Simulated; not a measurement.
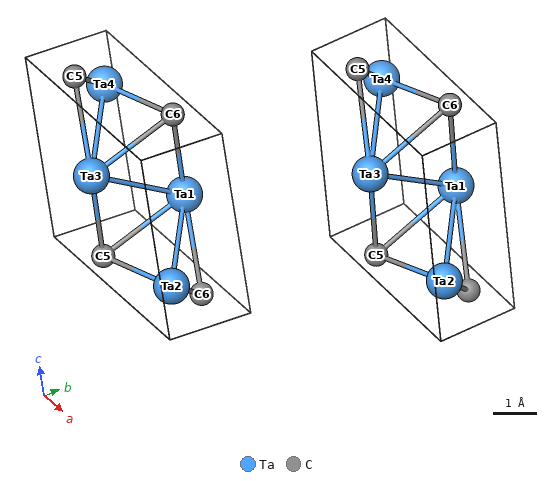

Two geometries of a crystal of Ta$_{2}$C (a generated structure, set up in I4/mcm) (coarse preliminary run), drawn at one scale. One is the start of a relaxation, the other its converged end. The picture is a ball-and-stick view of the cell of the calculation, seen slightly off an axis.

Theory: DFT PBEsol, scalar-relativistic, plane waves, PAW. Set-up: plane-wave cutoff 420 eV; k-point mesh 6 × 6 × 6; occupations gaussian; smearing width 0.1 eV; no spin polarisation; cell and atoms relaxed; force threshold 0.05 eV/Å; at most 60 steps.

Question: Which of the two is the end point?

Answer: The left one is the relaxed one. Case: Si → C on all its sites, cell and atoms relaxed. The largest moves relative to the cell, 0.093 Å, are those of Ta1, Ta2, Ta3 and Ta4. Ta4 goes along [1 1 2]. C stays in place. Cell: a = b = c 4.749 → 4.633 Å (−2.4 %), α 104.6° → 107.5°, β 104.6° → 107.5°, γ 119.7° → 113.5°. Volume −5.2 %. Among the contacts that change: Ta1–Ta2 3.074 → 2.859 Å, Ta1–Ta2 (another image) 3.046 → 3.184 Å, Ta1–C5 2.480 → 2.388 Å, Ta1–Ta3 2.679 → 2.713 Å. The space group stays I4/mcm (No. 140). After 4 accepted moves (5 points after the start) the energy has fallen by 160 meV per atom. Largest force component: 1.3 eV/Å at the start, 0.0016 eV/Å at the end. Pressure: −13.80 GPa at the start and −0.01 GPa at the end. At 1 point the geometry stayed and the basis and grid were re-selected for the new cell (energy shift of 0.2 meV per atom at most each time). The run took 17 s on 2 threads of Intel(R) Xeon(R) Platinum 8259CL CPU @ 2.50GHz (Skylake/Cascade Lake), with other jobs on the host, peak memory 0.44 GiB.
